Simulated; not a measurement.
Consider Be8Te8O (cell with a defect).

```
Be Te O
1.0
    -5.66292   -5.66292    0.00000
    -5.66292    0.00000   -5.66292
     0.00000   -5.66292   -5.66292
Be Te O
8 8 1
Direct
  0.51817 0.54309 0.48594
  0.00352 0.49672 0.50303
  0.48105 0.02894 0.48451
  0.97492 0.00920 0.53711
  0.50161 0.50006 0.00234
  0.00525 0.45485 0.04286
  0.66210 0.94308 0.91775
  0.99634 0.99815 0.02265
  0.11417 0.08914 0.17816
  0.62789 0.12724 0.11357
  0.12724 0.61840 0.13236
  0.63522 0.61241 0.13075
  0.11443 0.12702 0.64068
  0.50742 0.20482 0.64538
  0.15285 0.55688 0.66101
  0.63018 0.65558 0.62755
  0.82417 0.91862 0.71898
```

These are results of DFT PBE, scalar-relativistic, plane waves, PAW, not measurements.

Question: What can the converged valence pseudo-density and electron localisation function tell about the bonding?

Answer: Be–Te (2.36 Å): ρ at the midpoint is about 0.57 e/Å³; the ELF peaks at about 0.90 between the atoms (localised, covalent bonding).
Be–Te (2.40 Å): ρ at the midpoint is about 0.54 e/Å³; the ELF peaks at about 0.90 between the atoms, as expected for a covalent bond.
Be–Te (2.45 Å): ρ at the midpoint is about 0.5 e/Å³; the ELF peaks at about 0.90 between the atoms; a covalent bond.
Be–Te (2.46 Å): ρ at the midpoint is about 0.49 e/Å³; the ELF peaks at about 0.90 between the atoms; a covalent bond.

Question: Metal or insulator at this level of theory?

Answer: It is gapped, with a Kohn–Sham gap of 1.3 eV at the computed k-points (the band edges may lie off the mesh, which would make the gap smaller).

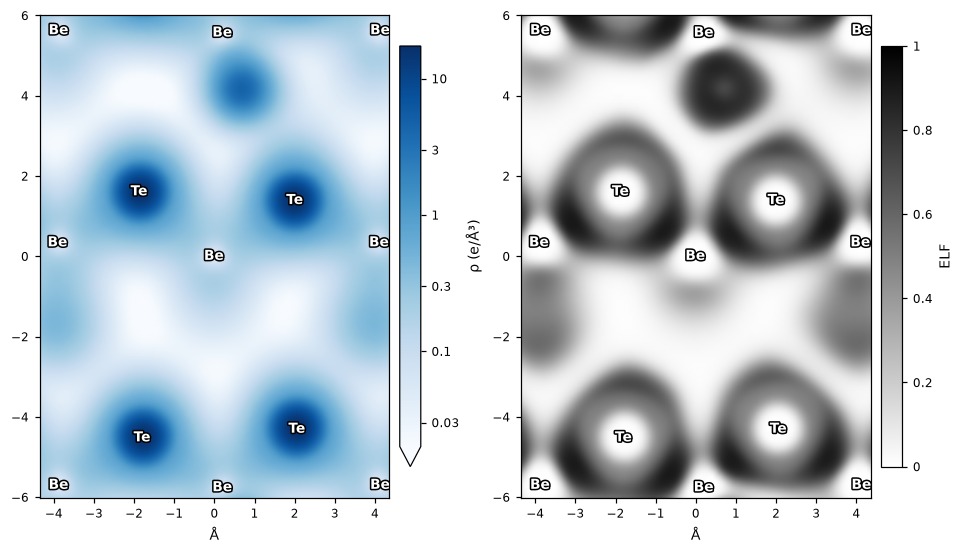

Computed valence pseudo-density and electron localisation function on the (11̄0) plane of the calculation cell, in this order. Atoms just off the plane (O, 0.4 Å away) can leave unmarked features too.

The density is the valence pseudo-density of a PAW calculation; it isn't the true density close to the nuclei.

The PBE relaxation behind this (17 atoms in its input) took 1.8 min of wall time on 4 threads of Arm Neoverse V2, with a peak memory of 1.1 GiB. Command: `dft run input.yaml --threads 4 --pin off --max-ram 8192MiB --backend cpu --events-out ev --progress --plain --runs-dir out`. The host was shared with other jobs. The program was a development build.
